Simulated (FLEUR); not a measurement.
# TiPd (Pm-3m) in FLEUR: a series of runs

Runs on TiPd. Level: PBE. Tasks: single point.

Everything below comes from runs of FLEUR MaX-R8.1 (later development tree). Logs are shortened: lines on timing, memory, paths and dates and some standing lists are left out, and cuts for length are marked.

### Step 1. The structure

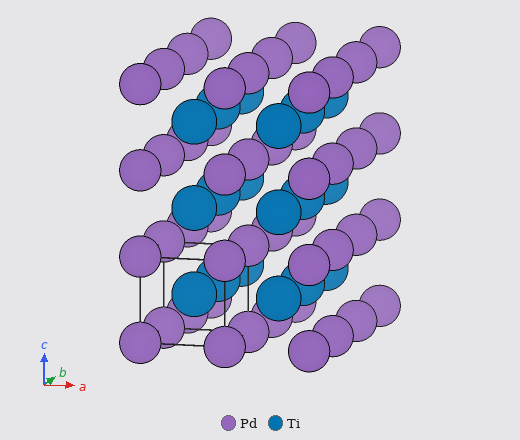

The structure, seen slightly off an axis (palladium purple, titanium blue).

### Step 2. Single point, PBE

The input, inp.xml:

```xml
<?xml version="1.0" encoding="UTF-8" standalone="no"?>
<fleurInput fleurInputVersion="0.39">
   <comment>
      TiPd                                                                                                
   </comment>
   <calculationSetup>
      <cutoffs Kmax="4.56" Gmax="14.1" GmaxXC="14.1" numbands="0"/>
      <scfLoop itmax="60" minDistance="0.00001" maxIterBroyd="15" imix="Anderson" alpha="0.05" precondParam="0.0" spinf="2.0" sdNocoIR="T"/>
      <coreElectrons ctail="T" frcor="F" kcrel="0" coretail_lmax="0"/>
      <xcFunctional name="pbe" relativisticCorrections="F"/>
      <magnetism jspins="1"/>
      <soc l_soc="F" theta="0.0" phi="0.0" spav="F"/>
      <expertModes spex="0" secvar="F"/>
      <geometryOptimization l_f="T" forcealpha="1.0" forcemix="BFGS" epsdisp="0.0005" epsforce="0.0002"/>
      <ldaU l_linMix="F" mixParam="0.05" spinf="1.0"/>
   </calculationSetup>
   <cell>
      <bzIntegration valenceElectrons="30.0" mode="hist" fermiSmearingEnergy="0.00183747">
         <kPointListSelection listName="default-1"/>
         <!-- k-points included here -->
         <xi:include xmlns:xi="http://www.w3.org/2001/XInclude" href="kpts.xml"> </xi:include>
      </bzIntegration>
      <!-- symmetry operations included here -->
      <xi:include xmlns:xi="http://www.w3.org/2001/XInclude" href="sym.xml"> </xi:include>
      <bulkLattice scale="1.0">
         <bravaisMatrix>
            <row-1>    6.0093290762280001     0.0000000000000000     0.0000000000000000</row-1>
            <row-2>    0.0000000000000000     6.0093290762280001     0.0000000000000000</row-2>
            <row-3>    0.0000000000000000     0.0000000000000000     6.0093290762280001</row-3>
         </bravaisMatrix>
      </bulkLattice>
   </cell>
   <atomSpecies>
      <species name="Palladium (Pd)" element="Pd" atomicNumber="46">
         <mtSphere radius="2.53" gridPoints="863" logIncrement="0.015"/>
         <atomicCutoffs lmax="10" lnonsphr="10"/>
         <electronConfig flipSpins="F">
            <coreConfig>(1s1/2) (2s1/2) (2p1/2) (2p3/2) (3s1/2) (3p1/2) (3p3/2) (3d3/2) (3d5/2)</coreConfig>
            <valenceConfig>(4s1/2) (4p1/2) (4p3/2) (5s1/2) (4d3/2) (4d5/2)</valenceConfig>
            <stateOccupation state="(5s1/2)" spinUp="0.500000" spinDown="0.500000"/>
            <stateOccupation state="(4d3/2)" spinUp="1.800000" spinDown="1.800000"/>
            <stateOccupation state="(4d5/2)" spinUp="2.700000" spinDown="2.700000"/>
         </electronConfig>
         <energyParameters s="5" p="5" d="4" f="4"/>
         <lo type="SCLO" l="0" n="4" eDeriv="0"/>
         <lo type="SCLO" l="1" n="4" eDeriv="0"/>
         <lo type="SCLO" l="1" n="4" eDeriv="1"/>
         <lo type="SCLO" l="2" n="4" eDeriv="2"/>
         <lo type="SCLO" l="3" n="4" eDeriv="2"/>
      </species>
      <species name="Titanium (Ti)" element="Ti" atomicNumber="22">
         <mtSphere radius="2.15" gridPoints="731" logIncrement="0.016"/>
         <atomicCutoffs lmax="9" lnonsphr="9"/>
         <electronConfig flipSpins="F">
            <coreConfig>(1s1/2) (2s1/2) (2p1/2) (2p3/2)</coreConfig>
            <valenceConfig>(3s1/2) (3p1/2) (3p3/2) (4s1/2) (3d3/2) (3d5/2)</valenceConfig>
            <stateOccupation state="(3d3/2)" spinUp="0.400000" spinDown="0.400000"/>
            <stateOccupation state="(3d5/2)" spinUp="0.600000" spinDown="0.600000"/>
         </electronConfig>
         <energyParameters s="4" p="4" d="3" f="4"/>
         <lo type="SCLO" l="0" n="3" eDeriv="0"/>
         <lo type="SCLO" l="1" n="3" eDeriv="0"/>
         <lo type="SCLO" l="1" n="3" eDeriv="1"/>
         <lo type="SCLO" l="2" n="3" eDeriv="2"/>
         <lo type="SCLO" l="3" n="4" eDeriv="2"/>
      </species>
   </atomSpecies>
   <atomGroups>
      <atomGroup species="Palladium (Pd)">
         <relPos label="                   1">.0000000000 .0000000000 .0000000000</relPos>
         <force calculate="T" relaxXYZ="TTT"/>
      </atomGroup>
      <atomGroup species="Titanium (Ti)">
         <relPos label="                   2">1.000/2.000 1.000/2.000 1.000/2.000</relPos>
         <force calculate="T" relaxXYZ="TTT"/>
      </atomGroup>
   </atomGroups>
   <output dos="F" band="F" slice="F">
      <checks vchk="F" cdinf="F"/>
      <bandDOS minEnergy="-.5*Htr" maxEnergy="0.5*Htr" sigma="0.015" storeEVData="T"/>
      <vacuumDOS vacdos="F" integ="F" star="F" nstars="0" locx1="0.0" locy1="0.0" locx2="0.0" locy2="0.0" nstm="0" tworkf="0.0"/>
      <unfoldingBand unfoldBand="F" supercellX="1" supercellY="1" supercellZ="1"/>
      <plotting iplot="0" polar="F">
         <plot TwoD="T" vec1="  1.0  0.0  0.0" vec2="  0.0  1.0  0.0" vec3="  0.0  0.0  1.0" zero="  0.0  0.0  0.0" file="plot"/>
      </plotting>
      <chargeDensitySlicing numkpt="0" minEigenval="0.0" maxEigenval="0.0" nnne="0" pallst="F"/>
      <specialOutput eonly="F"/>
      <moessbauerParams electricFieldGradient="T" isomerShift="T" coreHyperfine="T" valenceHyperfine="T"/>
      <magneticCircularDichroism mcd="F" energyLo="-10.0" energyUp="0.0"/>
   </output>
  <!-- We include the file relax.xml here to enable relaxations (see documentation) -->
  <xi:include xmlns:xi="http://www.w3.org/2001/XInclude" href="relax.xml"> <xi:fallback/> </xi:include>
</fleurInput>
```

The input, crystal.txt:

```
TiPd
&input cartesian=F /
3.1800000000  0.0000000000  0.0000000000
0.0000000000  3.1800000000  0.0000000000
0.0000000000  0.0000000000  3.1800000000
1.8897261246
1.0 1.0 1.0

2
46 0.0000000000  0.0000000000  0.0000000000
22 0.5000000000  0.5000000000  0.5000000000

&kpt div1=8 div2=8 div3=8 gamma=T /
```

Potentials or basis: all-electron, FLAPW.

The run is started by

```
$ inpgen -f crystal.txt -profile fastHighL
$ # inp.xml edited to the form shown
$ fleur_MPI
```

What it wrote:

```text
Welcome to FLEUR        (www.flapw.de)
      MaX-Release 8.1          (www.max-centre.eu)

 ========== k-point set info ==========
 Selected k-point list: default-1
 k-point list type: mesh
 8 x 8 x 8
 Number of k points: 35

 ------------Calculation Setup---------------------------
 Number of MPI-tasks      :            1
 Number of PE/node        :            1
 Number of OMP-threads    :            1
 Most efficient MPI parallelization for:
           1           5           7          35
 Additional eigenvalue parallelization possible
 Number of basis functions:          435
 Approximate size of matrices (H+S) per k-point:         0.003 GB
 --------------------------------------------------------
 Iteration:     1   Distance:      15.78665155 me/bohr^3
 Iteration:     2   Distance:      11.89525471 me/bohr^3
 Iteration:     3   Distance:       6.35832806 me/bohr^3
 Iteration:     4   Distance:       3.75335908 me/bohr^3
 Iteration:     5   Distance:       5.89368130 me/bohr^3
 Iteration:     6   Distance:       3.06856715 me/bohr^3
 Iteration:     7   Distance:       0.60131932 me/bohr^3
 Iteration:     8   Distance:       0.68475685 me/bohr^3
 Iteration:     9   Distance:       0.15932075 me/bohr^3
 Iteration:    10   Distance:       0.02159729 me/bohr^3
 Iteration:    11   Distance:       0.04537716 me/bohr^3
 Iteration:    12   Distance:       0.00284458 me/bohr^3
 Iteration:    13   Distance:       0.00397152 me/bohr^3
 Iteration:    14   Distance:       0.00016826 me/bohr^3
 Iteration:    15   Distance:       0.00017082 me/bohr^3
 Iteration:    16   Distance:       0.00012617 me/bohr^3
 Iteration:    17   Distance:       0.00008711 me/bohr^3
 Iteration:    18   Distance:       0.00004081 me/bohr^3
 Iteration:    19   Distance:       0.00000810 me/bohr^3

 ********************************************************************
 Run finished successfully
 Stop message:
   Structural relaxation: Done
 ********************************************************************
```

It took 61 s on 1 thread of AMD EPYC 9R14 (Zen 4), shared host; peak memory 0.08 GiB.

What came out:

```yaml
Free_energy: -160571.7607 eV
Band_gap_on_the_k_mesh: none (metal or under the smearing width)
Valence_electrons_inside_the_program's_atomic_spheres: Pd 17.05; Ti 9.75 (radii Pd 2.53, Ti 2.15 bohr)
```

Levels at points of the mesh, in eV from the Fermi level:
| k point | band 13 | band 14 | band 15 | band 16 | band 17 | band 18 |
| --- | --- | --- | --- | --- | --- | --- |
| (0.00, 0.00, 0.00) | -2.97 | -2.97 | 0.47 | 0.47 | 2.12 | 2.12 |
| (0.00, 0.00, 0.50) | -3.28 | -2.59 | -0.82 | -0.53 | 0.39 | 0.39 |
| (0.00, 0.50, 0.50) | -1.90 | -0.70 | 0.51 | 0.51 | 0.89 | 2.16 |
| (0.50, 0.50, 0.50) | -1.86 | -1.64 | -1.64 | -1.64 | 2.33 | 2.33 |

Core levels (eV from the Fermi level):
| atom | levels |
| --- | --- |
| 1 Pd | 1s1/2 -24152.8, 2s1/2 -3525.7, 2p1/2 -3270.2, 2p3/2 -3110.8, 3s1/2 -635.7, 3p1/2 -534.9, 3p3/2 -507.1, 3d3/2 -328.7, 3d5/2 -323.2 |
| 2 Ti | 1s1/2 -4863.0, 2s1/2 -531.9, 2p1/2 -443.1, 2p3/2 -437.3 |

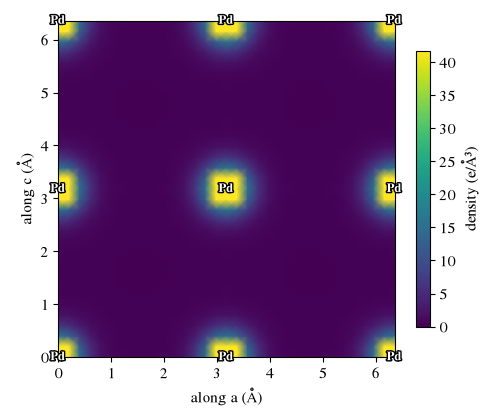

Electron density as the program wrote it (all-electron density) in the ac plane at y = 0.000 (fractional), which holds Pd.

### Step 3. Single point, PBE (atoms moved at random, drawn with an rms of 0.05 Å)

inp.xml, as its differences from that of step 2:

```diff
@@ -34,3 +34,3 @@
       <species name="Palladium (Pd)" element="Pd" atomicNumber="46">
-         <mtSphere radius="2.53" gridPoints="863" logIncrement="0.015"/>
+         <mtSphere radius="2.53" gridPoints="847" logIncrement="0.015"/>
          <atomicCutoffs lmax="10" lnonsphr="10"/>
@@ -51,3 +51,3 @@
       <species name="Titanium (Ti)" element="Ti" atomicNumber="22">
-         <mtSphere radius="2.15" gridPoints="731" logIncrement="0.016"/>
+         <mtSphere radius="2.15" gridPoints="717" logIncrement="0.017"/>
          <atomicCutoffs lmax="9" lnonsphr="9"/>
@@ -69,3 +69,3 @@
       <atomGroup species="Palladium (Pd)">
-         <relPos label="                   1">.0000000000 .0000000000 .0000000000</relPos>
+         <relPos label="                   1">-.0124700000 .0034690000 .0022850000</relPos>
          <force calculate="T" relaxXYZ="TTT"/>
@@ -73,3 +73,3 @@
       <atomGroup species="Titanium (Ti)">
-         <relPos label="                   2">1.000/2.000 1.000/2.000 1.000/2.000</relPos>
+         <relPos label="                   2">-.4887230000 .4998440000 -.4990810000</relPos>
          <force calculate="T" relaxXYZ="TTT"/>
```

crystal.txt, as its differences from that of step 2:

```diff
@@ -9,4 +9,4 @@
 2
-46 0.0000000000  0.0000000000  0.0000000000
-22 0.5000000000  0.5000000000  0.5000000000
+46 -0.0124700000  0.0034690000  0.0022850000
+22 0.5112770000  0.4998440000  0.5009190000
```

Potentials or basis: all-electron, FLAPW.

The run is started by

```
$ inpgen -f crystal.txt -profile fastHighL
$ # inp.xml edited to the form shown
$ fleur_MPI
```

Wall time 18 min (1 thread of AMD EPYC 9R14 (Zen 4), shared host); peak memory 0.23 GiB.

Results (log left out):

* Free energy: -160571.7516 eV
* Largest force: 0.239 eV/Å
* Band gap on the k mesh: none (metal or under the smearing width)
* Valence electrons inside the program's atomic spheres: Pd 17.05; Ti 9.75 (radii Pd 2.53, Ti 2.15 bohr)

Forces in eV/Å, atoms in the order of the input:
```
Pd   0.236 -0.036 -0.014
Ti  -0.236  0.036  0.014
```

Levels at points of the mesh, in eV from the Fermi level:
```csv
k point,band 13,band 14,band 15,band 16,band 17,band 18
"(0.00, 0.00, 0.00)",-2.97,-2.97,0.45,0.48,2.12,2.12
"(0.00, 0.00, 0.50)",-3.29,-2.61,-0.78,-0.53,0.41,0.42
"(0.00, 0.50, 0.00)",-3.29,-2.61,-0.78,-0.53,0.41,0.42
"(0.00, 0.50, 0.50)",-1.91,-0.71,0.51,0.51,0.88,2.14
"(0.50, 0.00, 0.00)",-3.28,-2.61,-0.79,-0.54,0.40,0.40
"(0.50, 0.00, 0.50)",-1.91,-0.70,0.47,0.53,0.95,2.16
"(0.50, 0.50, 0.00)",-1.91,-0.70,0.47,0.53,0.95,2.16
"(0.50, 0.50, 0.50)",-1.86,-1.64,-1.63,-1.63,2.33,2.33
```

Core levels (eV from the Fermi level):
```tsv
atom	levels
1 Pd	1s1/2 -24152.8, 2s1/2 -3525.7, 2p1/2 -3270.2, 2p3/2 -3110.8, 3s1/2 -635.7, 3p1/2 -534.9, 3p3/2 -507.1, 3d3/2 -328.7, 3d5/2 -323.2
2 Ti	1s1/2 -4863.0, 2s1/2 -531.9, 2p1/2 -443.1, 2p3/2 -437.3
```
